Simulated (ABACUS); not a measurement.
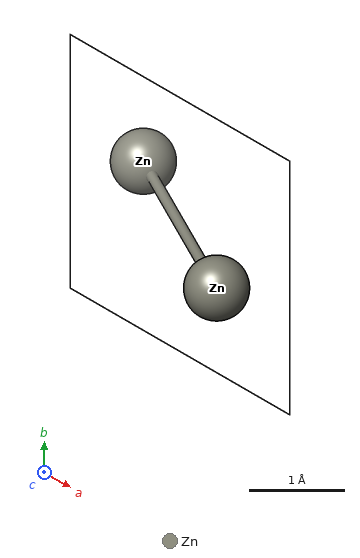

Fig. 1: The input geometry (ball-and-stick view of the cell of the calculation, along the c axis). Near neighbours in the crystal (not all of them lie inside the picture): Zn has 12 Zn at 2.67 to 2.92 Å.

**Geometry relaxation of Zn (part 1 of 5)**

System: Zn (2 atoms in the cell).
Method: Kohn-Sham DFT of a periodic cell, HLE16, unnamed-code NC PBE, no spin polarisation (ABACUS 3.10.1).

The structure derives from an entry of the Crystallography Open Database.

Input
```python
"""ABACUS run from a structure file: ASE reads it, the script writes STRU, KPT and INPUT."""
import re
import subprocess
import spglib
from ase import Atoms
from ase.io import read
from ase.units import Bohr

atoms = read("Zn.cif")
cell, frac, numbers = spglib.standardize_cell((atoms.cell[:], atoms.get_scaled_positions(), atoms.numbers), to_primitive=True, symprec=1e-4)
atoms = Atoms(numbers=numbers, cell=cell, scaled_positions=frac, pbc=True)  # the primitive cell
atoms = atoms[(-atoms.numbers).argsort(kind="stable")]  # ABACUS lists atoms element by element
pseudo = {'Zn': 'Zn.upf'}
orbital = {}
magmoms = None
kmesh = [9, 9, 5]
params = {
    'suffix': 'Zn',
    'calculation': 'cell-relax',
    'basis_type': 'pw',
    'pseudo_dir': './',
    'symmetry': 1,
    'dft_functional': 'GGA_XC_HLE16',
    'ecutwfc': 84,
    'pseudo_rcut': 10,
    'nspin': 1,
    'nbands': 24,
    'ks_solver': 'dav',
    'smearing_method': 'fd',
    'smearing_sigma': 0.00367493,
    'scf_thr': 1e-08,
    'scf_nmax': 100,
    'mixing_type': 'broyden',
    'mixing_beta': 0.7,
    'cal_force': 1,
    'cal_stress': 1,
    'relax_nmax': 60,
    'force_thr_ev': 0.02,
    'relax_method': 'cg',
    'out_stru': 1,
    'stress_thr': 1,
    'kpar': 4,
}

symbols = atoms.get_chemical_symbols()
elements = list(dict.fromkeys(symbols))
lines = ["ATOMIC_SPECIES"] + [f"{e} {atoms.get_masses()[symbols.index(e)]:.4f} {pseudo[e]}" for e in elements]
if orbital:
    lines += ["", "NUMERICAL_ORBITAL"] + [orbital[e] for e in elements]
lines += ["", "LATTICE_CONSTANT", f"{1 / Bohr:.10f}", "", "LATTICE_VECTORS"]
lines += [" ".join(f"{x:.10f}" for x in v) for v in atoms.cell]
lines += ["", "ATOMIC_POSITIONS", "Direct"]
for e in elements:
    lines += ["", e, "0.0", str(symbols.count(e))]
    for i, p in enumerate(atoms.get_scaled_positions(wrap=False)):
        if symbols[i] == e:
            mag = "" if magmoms is None else " mag " + " ".join(str(x) for x in (magmoms[i] if isinstance(magmoms[i], list) else [magmoms[i]]))
            lines.append(" ".join(f"{x:.10f}" for x in p) + " 1 1 1" + mag)
open("STRU", "w").write("\n".join(lines) + "\n")
open("KPT", "w").write("K_POINTS\n0\nGamma\n%d %d %d 0 0 0\n" % tuple(kmesh))
open("INPUT", "w").write("INPUT_PARAMETERS\n" + "".join(f"{k:<20s}{v}\n" for k, v in params.items()))

done = subprocess.run(['mpirun', '-np', '4', 'abacus'])
if done.returncode:
    raise SystemExit(done.returncode)
log = open("OUT.Zn/running_cell-relax.log").read()
print("final energy (eV):", re.findall(r"FINAL_ETOT_IS (\S+)", log))
```

File Zn.cif
```
data_Zn
_cell_length_a 2.67000000
_cell_length_b 2.67000000
_cell_length_c 4.96600000
_cell_angle_alpha 90.00000000
_cell_angle_beta 90.00000000
_cell_angle_gamma 120.00000000
_space_group_name_H-M_alt 'P6_3/mmc'
_space_group_name_Hall '-P 6c 2c'
_space_group_IT_number 194
loop_
_space_group_symop_operation_xyz
'x,y,z'
'-x,-y,-z'
'x-y,x,z+1/2'
'-x+y,-x,-z+1/2'
'-y,x-y,z'
'y,-x+y,-z'
'-x,-y,z+1/2'
'x,y,-z+1/2'
'-x+y,-x,z'
'x-y,x,-z'
'y,-x+y,z+1/2'
'-y,x-y,-z+1/2'
'-y,-x,-z+1/2'
'y,x,z+1/2'
'-x,-x+y,-z'
'x,x-y,z'
'-x+y,y,-z+1/2'
'x-y,-y,z+1/2'
'y,x,-z'
'-y,-x,z'
'x,x-y,-z+1/2'
'-x,-x+y,z+1/2'
'x-y,-y,-z'
'-x+y,y,z'
loop_
_atom_site_label
_atom_site_type_symbol
_atom_site_symmetry_multiplicity
_atom_site_Wyckoff_symbol
_atom_site_fract_x
_atom_site_fract_y
_atom_site_fract_z
_atom_site_occupancy
Zn1 Zn 2 c 0.6666666667 0.3333333333 0.7500000000 1
```

File INPUT
```
INPUT_PARAMETERS
suffix              Zn
calculation         cell-relax
basis_type          pw
pseudo_dir          ./
symmetry            1
dft_functional      GGA_XC_HLE16
ecutwfc             84
pseudo_rcut         10
nspin               1
nbands              24
ks_solver           dav
smearing_method     fd
smearing_sigma      0.00367493
scf_thr             1e-08
scf_nmax            100
mixing_type         broyden
mixing_beta         0.7
cal_force           1
cal_stress          1
relax_nmax          60
force_thr_ev        0.02
relax_method        cg
out_stru            1
stress_thr          1
kpar                4
```

File STRU
```
ATOMIC_SPECIES
Zn 65.3800 Zn.upf

LATTICE_CONSTANT
1.8897261258

LATTICE_VECTORS
2.6700000000 0.0000000000 0.0000000000
-1.3350000000 2.3122878281 0.0000000000
0.0000000000 0.0000000000 4.9660000000

ATOMIC_POSITIONS
Direct

Zn
0.0
2
0.6666666667 0.3333333333 0.7500000000 1 1 1
0.3333333333 0.6666666667 0.2500000000 1 1 1
```

File KPT
```
K_POINTS
0
Gamma
9 9 5 0 0 0
```

Launched with:
```bash
OMP_NUM_THREADS=1 python run_abacus.py > log
```

The program's output
```
ABACUS v3.10.1

               Atomic-orbital Based Ab-initio Computation at UStc

 ------------------------------------------------------------------------------------

 READING GENERAL INFORMATION
                           global_out_dir = OUT.Zn/
                           global_in_card = INPUT
                               pseudo_dir = ./
                              orbital_dir =
                                    DSIZE = 4
                                    GSIZE = 1

 READING UNITCELL INFORMATION
                                    ntype = 1
                  lattice constant (Bohr) = 1.88973
              lattice constant (Angstrom) = 1

 READING ATOM TYPE 1
                               atom label = Zn
                      L=0, number of zeta = 1
                      L=1, number of zeta = 1
                      L=2, number of zeta = 1
             number of atom for this type = 2

                        TOTAL ATOM NUMBER = 2
DIRECT COORDINATES
    atom                   x                   y                   z     mag                  vx                  vy                  vz
taud_Zn1            0.6666666667        0.3333333333        0.7500000000  0.0000        0.0000000000        0.0000000000        0.0000000000
taud_Zn2            0.3333333333        0.6666666667        0.2500000000  0.0000        0.0000000000        0.0000000000        0.0000000000

                          Volume (Bohr^3) = 206.898
                             Volume (A^3) = 30.6591

 Lattice vectors: (Cartesian coordinate: in unit of a_0)
                +2.67                  +0                  +0
               -1.335            +2.31229                  +0
                   +0                  +0              +4.966
 Reciprocal vectors: (Cartesian coordinate: in unit of 2 pi/a_0)
            +0.374532           +0.216236                  -0
                   -0           +0.432472                  -0
                   +0                  -0           +0.201369
 The esolver type has been set to : ksdft_pw

                PAO radial cut off (Bohr) = 10

 Read in pseudopotential file is Zn.upf
                     pseudopotential type = NC
          exchange-correlation functional = PBE
                 nonlocal core correction = 1
                        valence electrons = 20
                                     lmax = 3
                           number of zeta = 4
                     number of projectors = 7
                           L of projector = 0
                           L of projector = 0
                           L of projector = 1
                           L of projector = 1
                           L of projector = 2
                           L of projector = 2
                           L of projector = 3
 XC functional updated to : GGA_XC_HLE16
          exchange-correlation functional = GGA_XC_HLE16
     initial pseudo atomic orbital number = 20

 SETUP THE ELECTRONS NUMBER
            electron number of element Zn = 20
      total electron number of element Zn = 40
            AUTOSET number of electrons:  = 40
                           occupied bands = 20
                                   NBANDS = 24
                                   NLOCAL = 18

%%%%%%%%%%%%%%%%%%%%%%%%%%%%%%%%%%%%%%%%%%%%%%%%%%%%%%%%%%%%%%%%%%%%%%%%%%%%%%%%%%%%%%%%%%%%%%%%%%%%%%%%%%
 Warning: the number of valence electrons in pseudopotential > 12 for Zn: [Ar] 3d10 4s2
 Pseudopotentials with additional electrons can yield (more) accurate outcomes, but may be less efficient.
 If you're confident that your chosen pseudopotential is appropriate, you can safely ignore this warning.
%%%%%%%%%%%%%%%%%%%%%%%%%%%%%%%%%%%%%%%%%%%%%%%%%%%%%%%%%%%%%%%%%%%%%%%%%%%%%%%%%%%%%%%%%%%%%%%%%%%%%%%%%%

 SETUP THE PLANE WAVE BASIS
 energy cutoff for charge/potential (unit:Ry) = 336
            fft grid for charge/potential = [ 30, 30, 60 ]
                        fft grid division = [ 1, 1, 1 ]
        big fft grid for charge/potential = [ 30, 30, 60 ]
                                     nbxx = 54000
                                     nrxx = 54000

 SETUP PLANE WAVES FOR CHARGE/POTENTIAL
                    number of plane waves = 21517
                         number of sticks = 583

 PARALLEL PW FOR CHARGE/POTENTIAL
     PROC   COLUMNS(POT)             PW
        1            583          21517
 --------------- sum -------------------
        1            583          21517
                            number of |g| = 1091
                                  max |g| = 30.3778
                                  min |g| = 0

----------- Double Check Mixing Parameters Begin ------------
mixing_type: broyden
mixing_beta: 0.7
mixing_gg0: 1
mixing_gg0_min: 0.1
mixing_ndim: 8
----------- Double Check Mixing Parameters End ------------

 LATTICE VECTORS: (CARTESIAN COORDINATE: IN UNIT OF A0)
                +2.67                  +0                  +0
               -1.335            +2.31229                  +0
                   +0                  +0              +4.966
                       right hand lattice = 1
                                   NORM_A = 2.67
                                   NORM_B = 2.67
                                   NORM_C = 4.966
                           ALPHA (DEGREE) = 90
                           BETA  (DEGREE) = 90
                           GAMMA (DEGREE) = 120

 The lattice vectors have been changed (STRU_SIMPLE.cif)

(for optimal symmetric configuration:)
                             BRAVAIS TYPE = 4
                     BRAVAIS LATTICE NAME = 04. Hexagonal cell
                                    ibrav = 4
                                    IBRAV = 4
                                  BRAVAIS = HEXAGONAL CELL
                       LATTICE CONSTANT A = 2.67
                                C/A RATIO = 1.85993
Original cell was already a primitive cell.
                        ROTATION MATRICES = 24
              PURE POINT GROUP OPERATIONS = 12
                   SPACE GROUP OPERATIONS = 24
                                       C2 = 3
                                       C3 = 2
                                       C4 = 0
                                       C6 = 0
                                       S1 = 3
                                       S3 = 0
                                       S4 = 0
                                       S6 = 2
                              POINT GROUP = D_3d
                                       C2 = 7
                                       C3 = 2
                                       C4 = 0
                                       C6 = 2
                                       S1 = 7
                                       S3 = 2
                                       S4 = 0
                                       S6 = 2
               POINT GROUP IN SPACE GROUP = D_6h

 SETUP K-POINTS
                                    nspin = 1
                   Input type of k points = Monkhorst-Pack(Gamma)
                                   nkstot = 405
                       right hand lattice = 1
(for reciprocal lattice: )
                             BRAVAIS TYPE = 4
                     BRAVAIS LATTICE NAME = 04. Hexagonal cell
                                    ibrav = 4
                       right hand lattice = 1
(for k-lattice: )
                             BRAVAIS TYPE = 4
                     BRAVAIS LATTICE NAME = 04. Hexagonal cell
                                    ibrav = 4
                       right hand lattice = 1
                        ROTATION MATRICES = 24
                               nkstot_ibz = 36
K-POINTS REDUCTION ACCORDING TO SYMMETRY
     IBZ    DIRECT_X    DIRECT_Y    DIRECT_Z  WEIGHT  ibz2bz
       1  0.00000000  0.00000000  0.00000000  0.0025       0
       2 -0.11111111  0.11111111  0.00000000  0.0148       1
       3 -0.22222222  0.22222222  0.00000000  0.0148       2
       4 -0.33333333  0.33333333  0.00000000  0.0148       3
       5 -0.44444444  0.44444444  0.00000000  0.0148       4
       6 -0.11111111  0.22222222  0.00000000  0.0148      10
       7 -0.22222222  0.33333333  0.00000000  0.0296      11
       8 -0.33333333  0.44444444  0.00000000  0.0296      12
       9  0.44444444  0.44444444  0.00000000  0.0148      13
      10 -0.22222222  0.44444444  0.00000000  0.0148      20
      11  0.44444444  0.33333333  0.00000000  0.0296      21
      12  0.33333333  0.33333333  0.00000000  0.0049      30
      13  0.00000000  0.00000000  0.20000000  0.0049      81
      14 -0.11111111  0.11111111  0.20000000  0.0296      82
      15 -0.22222222  0.22222222  0.20000000  0.0296      83
      16 -0.33333333  0.33333333  0.20000000  0.0296      84
      17 -0.44444444  0.44444444  0.20000000  0.0296      85
      18 -0.11111111  0.22222222  0.20000000  0.0296      91
      19 -0.22222222  0.33333333  0.20000000  0.0593      92
      20 -0.33333333  0.44444444  0.20000000  0.0593      93
      21  0.44444444  0.44444444  0.20000000  0.0296      94
      22 -0.22222222  0.44444444  0.20000000  0.0296     101
      23  0.44444444  0.33333333  0.20000000  0.0593     102
      24  0.33333333  0.33333333  0.20000000  0.0099     111
      25  0.00000000  0.00000000  0.40000000  0.0049     162
      26 -0.11111111  0.11111111  0.40000000  0.0296     163
      27 -0.22222222  0.22222222  0.40000000  0.0296     164
      28 -0.33333333  0.33333333  0.40000000  0.0296     165
      29 -0.44444444  0.44444444  0.40000000  0.0296     166
      30 -0.11111111  0.22222222  0.40000000  0.0296     172
[... 6 further k points ...]

                               nkstot now = 36
[... K-POINTS DIRECT COORDINATES: 36 rows ...]

           k-point number in this process = 9
       minimum distributed K point number = 9
[... stars of the k points ...]

[... K-POINTS CARTESIAN COORDINATES: 9 rows ...]

[... K-POINTS DIRECT COORDINATES: 9 rows ...]

 SETUP PLANE WAVES FOR WAVE FUNCTIONS
     energy cutoff for wavefunc (unit:Ry) = 84
              fft grid for wave functions = [ 30, 30, 60 ]
                    number of plane waves = 3829
                         number of sticks = 187

 PARALLEL PW FOR WAVE FUNCTIONS
     PROC   COLUMNS(POT)             PW
        1            187           3829
 --------------- sum -------------------
        1            187           3829

 SETUP NONLOCAL PSEUDOPOTENTIALS IN PLANE WAVE BASIS
 Zn non-local projectors:
 projector 1 L=0
 projector 2 L=0
 projector 3 L=1
 projector 4 L=1
 projector 5 L=2
 projector 6 L=2
 projector 7 L=3
      TOTAL NUMBER OF NONLOCAL PROJECTORS = 50

 Init Non-Local PseudoPotential table :
 Init Non-Local-Pseudopotential done.

                                     npwx = 2713

 Make real space PAO into reciprocal space.
       max mesh points in Pseudopotential = 1001
     dq(describe PAO in reciprocal space) = 0.01
                                    max q = 1841

 number of pseudo atomic orbitals for Zn is 4
WARNING: norm of atomic wavefunction # 4 of atomic type Zn is 0.999966, renormalized

 -------------------------------------------
 STEP OF RELAXATION : 1
 -------------------------------------------
                                 init_chg = atomic

 PW ALGORITHM --------------- ION=   1  ELEC=   1--------------------------------

 Density error is 0.520002574036
                          Error Threshold = 0.01
----------------------------------------------------------
     Energy           Rydberg                 eV
----------------------------------------------------------
 E_KohnSham     -859.2306623538      -11690.4329043258
 E_Harris       -840.9642924259      -11441.9061915298
 E_Fermi        0.9262915772         12.6028434598
----------------------------------------------------------

 PW ALGORITHM --------------- ION=   1  ELEC=   2--------------------------------

 Density error is 0.054459085394
                          Error Threshold = 0.00130000643509
```

Timing: the HLE16 cell relaxation behind this (2 atoms in its input) took 52 s of wall time on 4 MPI ranks of Intel Xeon 6975P-C (Granite Rapids). The host was shared, so the time is rough.
